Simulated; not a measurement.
# AlNi: one change and its effect

System: AlNi (Pm-3m, 2 atoms in the cell).
Method of run 1: Kohn-Sham DFT of a periodic cell, PBEsol, all-electron LAPW, scalar-relativistic, spin-polarised.

The structure derives from an entry of the Crystallography Open Database. Text and figures count atoms from 1; the logs count them from 0 in places.

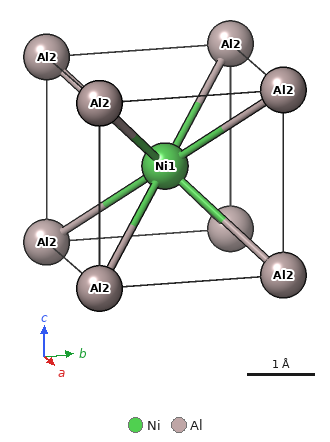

Figure 1. The starting structure (ball-and-stick view of the cell of the calculation, seen slightly off an axis; atoms are numbered from 1 in the order of the input). An atom can appear more than once, as a periodic image.

**The input, run 1**
```yaml
crystal:
  lattice:
    - [2.881, 0.0, 0.0]
    - [0.0, 2.881, 0.0]
    - [0.0, 0.0, 2.881]
  atoms:
    - { symbol: Ni, position: [0.5, 0.5, 0.5], spin: 1.0 }
    - { symbol: Al, position: [0.0, 0.0, 0.0] }
kpoints:
  mp_grid: { grid: [9, 9, 9] }
scf:
  occupations: { method: fermi_dirac, width: 0.05 }
hamiltonian:
  xc: pbesol
  pseudopotentials: { kind: all_electron, lapw: { basis_error: 0.001 } }
magnetization:
  spin_polarized: true
output:
  forces: true
  stress: true
relax:
  f_tol: 0.02
  max_steps: 60
  cell: {}
```

Command:
```bash
dft run input.yaml --threads 2 --pin off --max-ram 6144MiB --backend cpu --events-out ev --progress --plain --runs-dir out
```

Hardware: 2 threads of Arm Neoverse V2, 24 GiB of memory available, shared host.

**Output, shortened to warnings, some set-up lines, iterations and results (run 1)**
```
WARN: the starting moments were not kept: the SCF closed with an absolute magnetisation of 1.7e-7 μB, where they sum to 1 μB in size (1 site). That is at most 0.1 of that sum. Measured as dr2_m measures the in/out step, that magnetisation stands 3.2e-15 eV from none, at or under the dr2_threshold of 1.0e-7 eV: it is no larger than a step whose dr2_m would equal this threshold. The system may hold …
Basis set: ecut = 275.7501364942522 eV, 251 PW (Γ), exchange–correlation at level 2
Symmetry: 48 space group operations
k-points: 35 of 729
Initial density: superposition of atomic densities (chi_scale 0.1, normalization cell)
[...]
SCF iter   1: F=—  HF=-47943.909804 eV  |F-HF|=—  |Δ(HF+E_count)|=         —  Δρ=3.05e-2 (↑1.61e-2 ↓3.05e-2)  dr2=4.12e-1  dr2_m=7.23e-2  M=0.374 μB ∫|m|=0.493 μB  β_m=0.30  …
SCF iter   2: F=—  HF=-47943.966554 eV  |F-HF|=—  |Δ(HF+E_count)|=   5.67e-2  Δρ=2.16e-2 (↑1.29e-2 ↓2.16e-2)  dr2=1.87e-1  dr2_m=4.27e-2  M=0.340 μB ∫|m|=0.448 μB  β_m=0.56  …
SCF iter   3: F=—  HF=-47944.194962 eV  |F-HF|=—  |Δ(HF+E_count)|=         —  Δρ=2.12e-2 (↑8.46e-3 ↓2.12e-2)  dr2=1.32e-1  dr2_m=3.78e-2  M=0.065 μB ∫|m|=0.115 μB  β_m=0.56  …
SCF iter   4: F=—  HF=-47944.392885 eV  |F-HF|=—  |Δ(HF+E_count)|=   1.98e-1  Δρ=1.80e-2 (↑1.80e-2 ↓8.59e-3)  dr2=1.87e-1  dr2_m=8.73e-3  M=0.053 μB ∫|m|=0.091 μB  β_m=0.46  …
SCF iter   5: F=—  HF=-47944.075477 eV  |F-HF|=—  |Δ(HF+E_count)|=   3.17e-1  Δρ=9.69e-3 (↑3.75e-3 ↓9.69e-3)  dr2=2.53e-2  dr2_m=7.95e-3  M=0.036 μB ∫|m|=0.067 μB  β_m=0.51  …
[... 26 lines ...]
SCF iter   1: F=—  HF=-47944.045875 eV  |F-HF|=—  |Δ(HF+E_count)|=         —  Δρ=1.94e-7 (↑1.94e-7 ↓1.94e-7)  dr2=2.16e-11  dr2_m=2.61e-18  M=-0.000 μB ∫|m|=0.000 μB  …
SCF iter   2: F=—  HF=-47944.045875 eV  |F-HF|=—  |Δ(HF+E_count)|=  7.93e-10  Δρ=4.57e-8 (↑4.57e-8 ↓4.56e-8)  dr2=2.51e-12  dr2_m=4.35e-19  M=-0.000 μB ∫|m|=0.000 μB  …
SCF iter   3: F=-47944.045875 eV  HF=-47944.045875 eV  |F-HF|=1.02e-10  |Δ(HF+E_count)|=  1.09e-10  Δρ=1.79e-7 (↑1.79e-7 ↓1.79e-7)  dr2=3.18e-11  dr2_m=6.10e-19  M=-0.000 μB …
SCF 4 converged in 3 iterations: F = -47944.045875 eV  dr2 = 3.18e-11
relax step   4: F+E_penalty+E_count = -47944.04587456 eV  Δ(F+E_penalty+E_count) = -2.886e-7 eV  max|allowed force component| = 1.376e-31 eV/Å  Δτ_max = 0.0000 Å  P = +0.048 …
basis re-selected at this cell: Δ(F+E_penalty+E_count) = -2.886e-7 eV, ΔP = +0.000 GPa vs the last step (what re-selecting the basis moved, after the strain that the cell walked since its last selection, with what the two solves' SCF thresholds leave and, on support functions, any second-order …
SCF converged after 3 iterations
Magnetization: -0.0000 μB (14.5000 up, 14.5000 down)
Absolute magnetization: 0.0000 μB (∫|ρ↑−ρ↓|)
Spin contamination: 0.0000 ħ² per cell (⟨S²⟩ above its minimum at these occupations)
Per-site moments (μB) at R_I (Å): [(-2.7191227047751454e-10, 1.2990413779856778), (8.149303454274559e-11, 1.1044517511904324)]
Free energy (F): -47944.045875 eV
Harris-Foulkes:  -47944.045875 eV  (|F-HF|=1.02e-10)
Internal energy: -47944.039507 eV  (E = F + TS)
E sigma→0 (E₀):  -47944.042691 eV
Entropy (-TS):   -0.006368 eV (-3.184 meV/atom)
Fermi energy:    15.598932 eV
--- Per-component energies (eV) ---
  E_band       = -767.431335
  E_kinetic    = 48613.339240
  E_xc         = -2191.621635
  E_electrostatic = -94365.757112  (all electrons and nuclei)
  E_smearing   = -0.006368  (= −TS)
  E_closure    = 0.000000  (closes the sum)
  E_atoms      = -47930.834287  (free atoms, spherical and without spin; not in F)
  Σ components = -47944.045875   (vs F -47944.045875, Δ=0.00e0)
  Basis errors (estimates in eV, not in F): energy 2.8e-4 per atom: plane waves 2.7e-4 (1.4e-4 summed), levels above the bands 6.2e-45, relativity 4.0e-9, radial functions 1.4e-5, core shells 3.1e-11; eigenvalues (radial functions only) 8.6e-7; not estimated: angular momenta, meshes, grids; target …
--- Forces (eV/Å), atoms counted from 1 ---
  atom   1  Ni    -0.00000000     0.00000000     0.00000000
  atom   2  Al     0.00000000    -0.00000000    -0.00000000
  max |Σ_I F_I| component: 2.51e-31 eV/Å
--- Stress (GPa, compression-positive) ---
        0.047735      -0.000000       0.000000
       -0.000000       0.047735      -0.000000
        0.000000      -0.000000       0.047735
  P = ⅓ Tr σ = 0.0477 GPa (0.477 kbar)
--- Relaxed structure (3 steps of the walk, 3 accepted, 1 SCFs on fresh bases) ---
  F+E_penalty+E_count = -47944.04587456 eV   max|allowed force component| = 1.376e-31 eV/Å   (the final SCF, on the basis selected at the relaxed cell)
  cell:  # Å, volume = 23.4219 Å³
[...]
```

Run 2 used a changed input.

**The two runs side by side**

```tsv
quantity	run 1	run 2
outcome	converged	converged
free energy per atom (eV)	−23972.0229	−23972.2847
energy per atom, smearing taken to zero (eV)	−23972.0213	−23972.2832
net moment of the cell (μB)	0.00	0.00
absolute moment of the cell (μB)	0.00	0.00
pressure (GPa)	0.05	0.00
volume per atom (Å³)	11.71	11.50
largest force (eV/Å)	0.000	0.000
SCF iterations	28	34
irreducible k-points	35	35
wall time (shared host)	17 s	22 s
```

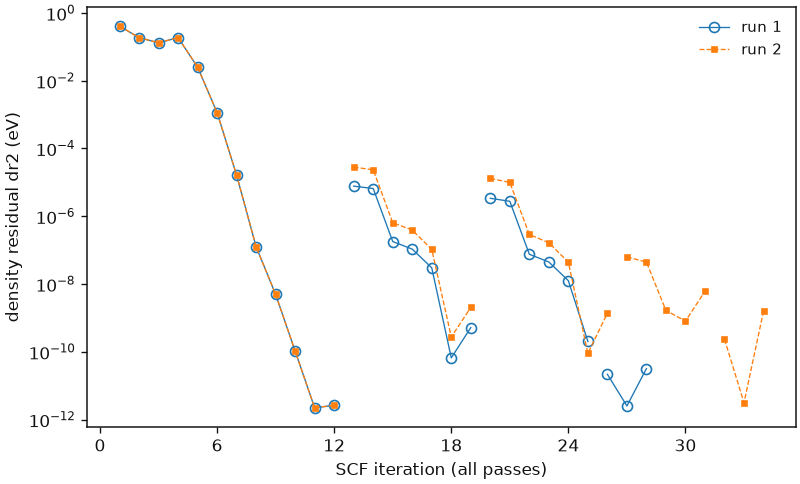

Figure 2. Convergence of the two runs: density residual dr2 against the SCF iteration. A break in a curve parts two SCF passes. Run 1 takes 28 iterations in all, and run 2 takes 34.

What was changed in the input?

The change (lines with − go, lines with + come):
```diff
+  dispersion: d4
```

The total energies belong to different models, so their difference says nothing on which is more stable or more accurate. The volume per atom goes from 11.71 to 11.50 Å³. The SCF takes 34 iterations over all geometry steps against 28.

**Output, shortened to warnings, some set-up lines, iterations and results (run 2)**
```
WARN: the starting moments were not kept: the SCF closed with an absolute magnetisation of 1.7e-7 μB, where they sum to 1 μB in size (1 site). That is at most 0.1 of that sum. Measured as dr2_m measures the in/out step, that magnetisation stands 3.2e-15 eV from none, at or under the dr2_threshold of 1.0e-7 eV: it is no larger than a step whose dr2_m would equal this threshold. The system may hold …
Basis set: ecut = 275.7501364942522 eV, 251 PW (Γ), exchange–correlation at level 2
Symmetry: 48 space group operations
k-points: 35 of 729
Initial density: superposition of atomic densities (chi_scale 0.1, normalization cell)
[...]
SCF iter   1: F=—  HF=-47944.419620 eV  |F-HF|=—  |Δ(HF+E_count)|=         —  Δρ=3.05e-2 (↑1.61e-2 ↓3.05e-2)  dr2=4.12e-1  dr2_m=7.23e-2  M=0.374 μB ∫|m|=0.493 μB  β_m=0.30  …
SCF iter   2: F=—  HF=-47944.476370 eV  |F-HF|=—  |Δ(HF+E_count)|=   5.67e-2  Δρ=2.16e-2 (↑1.29e-2 ↓2.16e-2)  dr2=1.87e-1  dr2_m=4.27e-2  M=0.340 μB ∫|m|=0.448 μB  β_m=0.56  …
SCF iter   3: F=—  HF=-47944.704778 eV  |F-HF|=—  |Δ(HF+E_count)|=         —  Δρ=2.12e-2 (↑8.46e-3 ↓2.12e-2)  dr2=1.32e-1  dr2_m=3.78e-2  M=0.065 μB ∫|m|=0.115 μB  β_m=0.56  …
SCF iter   4: F=—  HF=-47944.902702 eV  |F-HF|=—  |Δ(HF+E_count)|=   1.98e-1  Δρ=1.80e-2 (↑1.80e-2 ↓8.59e-3)  dr2=1.87e-1  dr2_m=8.73e-3  M=0.053 μB ∫|m|=0.091 μB  β_m=0.46  …
SCF iter   5: F=—  HF=-47944.585293 eV  |F-HF|=—  |Δ(HF+E_count)|=   3.17e-1  Δρ=9.69e-3 (↑3.75e-3 ↓9.69e-3)  dr2=2.53e-2  dr2_m=7.95e-3  M=0.036 μB ∫|m|=0.067 μB  β_m=0.51  …
[... 34 lines ...]
SCF iter   1: F=—  HF=-47944.569481 eV  |F-HF|=—  |Δ(HF+E_count)|=         —  Δρ=4.73e-7 (↑4.73e-7 ↓4.73e-7)  dr2=2.34e-10  dr2_m=4.35e-20  M=0.000 μB ∫|m|=0.000 μB  β_m=0.65 …
SCF iter   2: F=—  HF=-47944.569481 eV  |F-HF|=—  |Δ(HF+E_count)|=   5.65e-9  Δρ=6.61e-8 (↑6.61e-8 ↓6.61e-8)  dr2=3.12e-12  dr2_m=1.12e-20  M=0.000 μB ∫|m|=0.000 μB  β_m=0.38 …
SCF iter   3: F=-47944.569481 eV  HF=-47944.569481 eV  |F-HF|=9.95e-9  |Δ(HF+E_count)|=   2.47e-9  Δρ=1.16e-6 (↑1.16e-6 ↓1.16e-6)  dr2=1.57e-9  dr2_m=1.33e-20  M=0.000 μB …
SCF 5 converged in 3 iterations: F = -47944.569481 eV  dr2 = 1.57e-9
relax step   5: F+E_penalty+E_count = -47944.56948084 eV  Δ(F+E_penalty+E_count) = -5.816e-7 eV  max|allowed force component| = 2.075e-31 eV/Å  Δτ_max = 0.0000 Å  P = -0.005 …
basis re-selected at this cell: Δ(F+E_penalty+E_count) = -5.816e-7 eV, ΔP = -0.000 GPa vs the last step (what re-selecting the basis moved, after the strain that the cell walked since its last selection, with what the two solves' SCF thresholds leave and, on support functions, any second-order …
SCF converged after 3 iterations
Magnetization: 0.0000 μB (14.5000 up, 14.5000 down)
Absolute magnetization: 0.0000 μB (∫|ρ↑−ρ↓|)
Spin contamination: 0.0000 ħ² per cell (⟨S²⟩ above its minimum at these occupations)
Per-site moments (μB) at R_I (Å): [(-1.3500311979441904e-13, 1.2912352577335715), (-3.0748736890018336e-12, 1.0978149470604435)]
Free energy (F): -47944.569481 eV
Harris-Foulkes:  -47944.569481 eV  (|F-HF|=9.95e-9)
Internal energy: -47944.563281 eV  (E = F + TS)
E sigma→0 (E₀):  -47944.566381 eV
Entropy (-TS):   -0.006200 eV (-3.100 meV/atom)
Fermi energy:    15.947102 eV
--- Per-component energies (eV) ---
  E_band       = -758.375381
  E_kinetic    = 48614.730704
  E_xc         = -2191.976912
  E_electrostatic = -94366.789138  (all electrons and nuclei)
  E_disp       = -0.527935  (pairwise vdW)
  E_smearing   = -0.006200  (= −TS)
  E_closure    = 0.000000  (closes the sum)
  E_atoms      = -47930.834287  (free atoms, spherical and without spin; not in F)
  Σ components = -47944.569481   (vs F -47944.569481, Δ=0.00e0)
  Basis errors (estimates in eV, not in F): energy 2.9e-4 per atom: plane waves 2.7e-4 (1.5e-4 summed), levels above the bands 1.5e-45, relativity 3.9e-9, radial functions 1.4e-5, core shells 3.8e-11; eigenvalues (radial functions only) 8.8e-7; not estimated: angular momenta, meshes, grids; target …
--- Forces (eV/Å), atoms counted from 1 ---
  atom   1  Ni    -0.00000000     0.00000000     0.00000000
  atom   2  Al    -0.00000000     0.00000000    -0.00000000
  max |Σ_I F_I| component: 4.40e-31 eV/Å
--- Stress (GPa, compression-positive) ---
       -0.004919       0.000000      -0.000000
        0.000000      -0.004919      -0.000000
       -0.000000      -0.000000      -0.004919
  P = ⅓ Tr σ = -0.0049 GPa (-0.049 kbar)
--- Relaxed structure (4 steps of the walk, 4 accepted, 1 SCFs on fresh bases) ---
  F+E_penalty+E_count = -47944.56948084 eV   max|allowed force component| = 2.075e-31 eV/Å   (the final SCF, on the basis selected at the relaxed cell)
  cell:  # Å, volume = 23.0022 Å³
[...]
```

For both runs: Warnings: starting moments were lost or changed.
